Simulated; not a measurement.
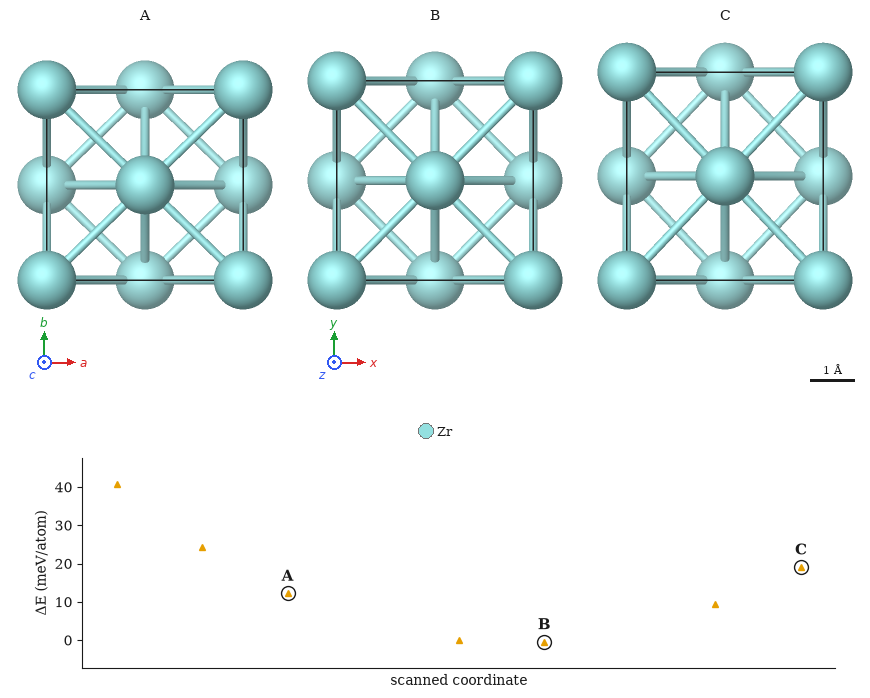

Frames of a one-coordinate scan of a crystal of Zr (Fm-3m). x, y and z are the Cartesian axes of the input. Style: ball-and-stick. Shown: the conventional cell (4 times the calculation's cell), along the c axis. Lengths and directions refer to the drawn axes.

All numbers below come from DFT PBE, scalar-relativistic, plane waves, PAW. Settings: plane-wave cutoff 420 eV; k-point mesh 18 × 18 × 18; occupations gaussian; smearing width 0.15 eV; no spin polarisation. Energies (free energies at the smearing named) are counted from the cell as listed in its source, which wasn't relaxed.

### Which coordinate changes from frame to frame?

The cell is strained along y alone, with the atoms kept at their fractional coordinates. In the frames the strain is −0.03 (A), 0.015 (B), 0.06 (C). The lowest computed point lies at the strain 0.015 (−0.4 meV/atom). At the ends of the scan the energy is 40.7 meV/atom (−0.06) and 19.1 meV/atom (0.06). The unrelaxed reference is under a pressure of 1.1 GPa, which tilts the curve. The distortion takes the space group from Fm-3m to I4/mmm. At the strain −0.06 the cell of the drawing goes b 4.510 → 4.239 Å.

Run times: 7 of the runs behind this (PBE single point) took 2 to 4.4 s of wall time each (median 4.3 s), on one thread (processor not recorded). The program was a development build.
